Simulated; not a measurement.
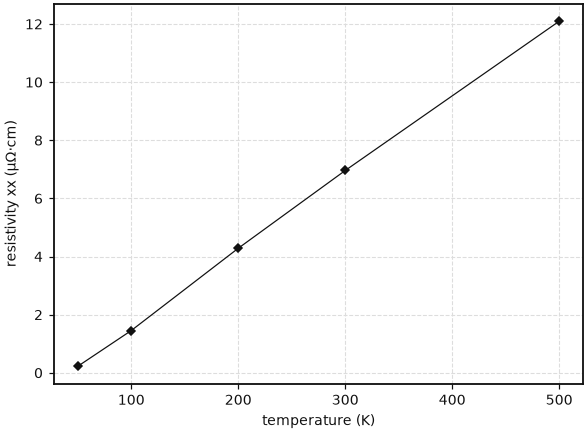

Plotted: resistivity xx against temperature for AlRu, space group Pm-3m (No. 221).

The given structure:
```
CELL_PARAMETERS angstrom
3.00321 0.00000 0.00000
0.00000 3.00321 0.00000
0.00000 0.00000 3.00321
ATOMIC_POSITIONS crystal
Al 0.00000 0.00000 0.00000
Ru 0.50000 0.50000 0.50000
```

Calculation: plane-wave density functional theory, PAW datasets, Methfessel-Paxton smearing 0.2 eV: resistivity and Hall coefficient from the Boltzmann equation with scattering by harmonic phonons alone, displaced supercell. Level: PBE, no spin polarisation.

PAW set soft_2; wave cutoff 420 eV; k mesh 12×12×12; supercell (2, 2, 2); fine mesh 24×24×24.

The resistivity zz equals the resistivity xx.

From this curve and the settings, what does the calculation give for the Hall coefficient at the same points?

The Hall coefficient goes from 14.94 ×10⁻¹¹ m³/C at temperature 50 K to 14.02 ×10⁻¹¹ m³/C at 500 K, not monotonically, with a low of 13.94 ×10⁻¹¹ m³/C at 300 K.

```json
{"temperature (K)": "50", "Hall coefficient (×10⁻¹¹ m³/C)": "14.94"}
{"temperature (K)": "100", "Hall coefficient (×10⁻¹¹ m³/C)": "14.46"}
{"temperature (K)": "200", "Hall coefficient (×10⁻¹¹ m³/C)": "14.02"}
{"temperature (K)": "300", "Hall coefficient (×10⁻¹¹ m³/C)": "13.94"}
{"temperature (K)": "500", "Hall coefficient (×10⁻¹¹ m³/C)": "14.02"}
```

Caveats: not converged in the fine mesh; small supercell, couplings not converged in it.

The PBE phonon run behind this took 2.7 min of wall time on 8 threads of Intel Xeon at 2.5 GHz (Skylake/Cascade Lake), with a peak memory of 2 GiB. Launch command: `dft run input.yaml --threads 8 --pin off --max-ram 15360MiB --backend cpu --events-out ev --progress --plain --runs-dir out`. The host was shared, so the time is rough. The program was a development build.
